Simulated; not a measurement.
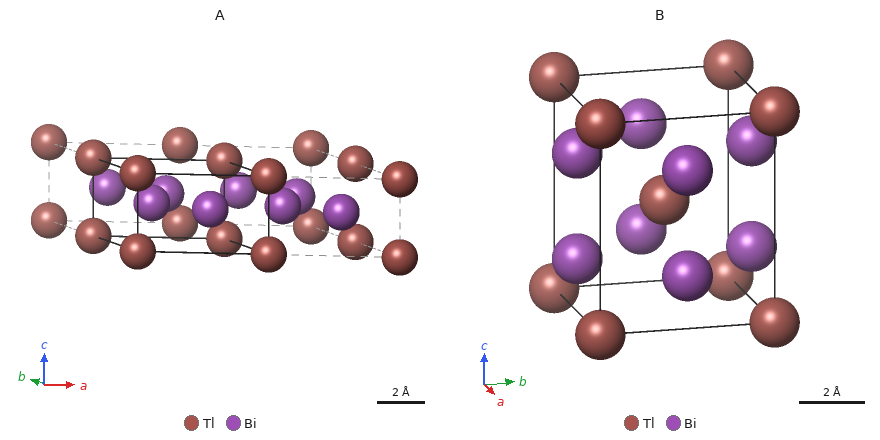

Two structures of TlBi₂, each relaxed to rest (conventional cells in solid outline, small ones repeated, not to one scale). Method: DFT PBE, scalar-relativistic, plane waves, PAW, without spin polarisation.

### Which structures are these?

A: AlB₂ type, P6/mmm. B: 6 atoms a cell on a body-centred tetragonal lattice, I4/mmm.

### What is the energy order of the two?

A is lower, by 268 meV/atom at this level of theory (energies at zero smearing). Volumes: A 32.5, B 36.1 Å³/atom.

One or both may be structure types tried for this composition rather than known phases.

Timing: of two timed runs behind this (PBE cell relaxation; inputs of 3 atoms), the shorter took 76 s of wall time and the longer 90 s, on one thread of Arm Neoverse V2. The hosts were shared, and the program was a development build.
